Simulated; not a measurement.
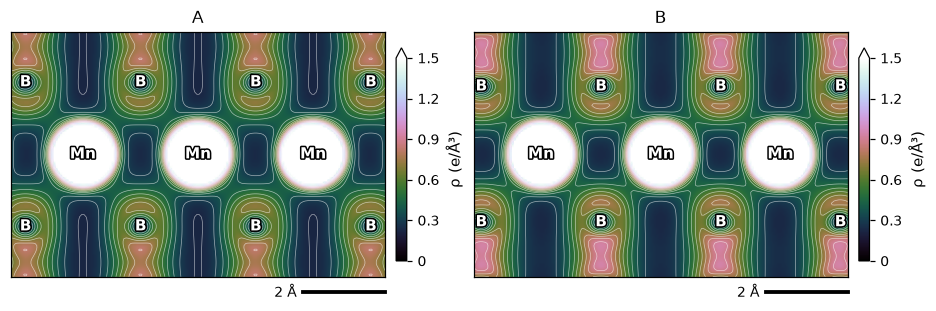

MnB$_{2}$. The valence pseudo-density of two cells that differ in size and shape, on the (110) plane of each (indices in the axes of the calculation cell), at one length scale and on one colour scale: A has 7.6 Å³ an atom and B 7.0.

Theory: DFT PBEsol, scalar-relativistic, plane waves, PAW.

In a PAW calculation such maps are meaningful between the atoms, not at the nuclei.

> What changes from the larger cell to the smaller?

From the larger cell to the smaller, Mn–B goes from 2.26 to 2.22 Å, and the density at its midpoint from 0.42 to 0.46 e/Å³; the pressure goes from −13 to 16 GPa.

Timing: of two timed runs behind this (PBEsol cell relaxation; inputs of 3 atoms), the shorter took 33 s of wall time and the longer 40 s, on one thread (processor not recorded). The program was a development build.
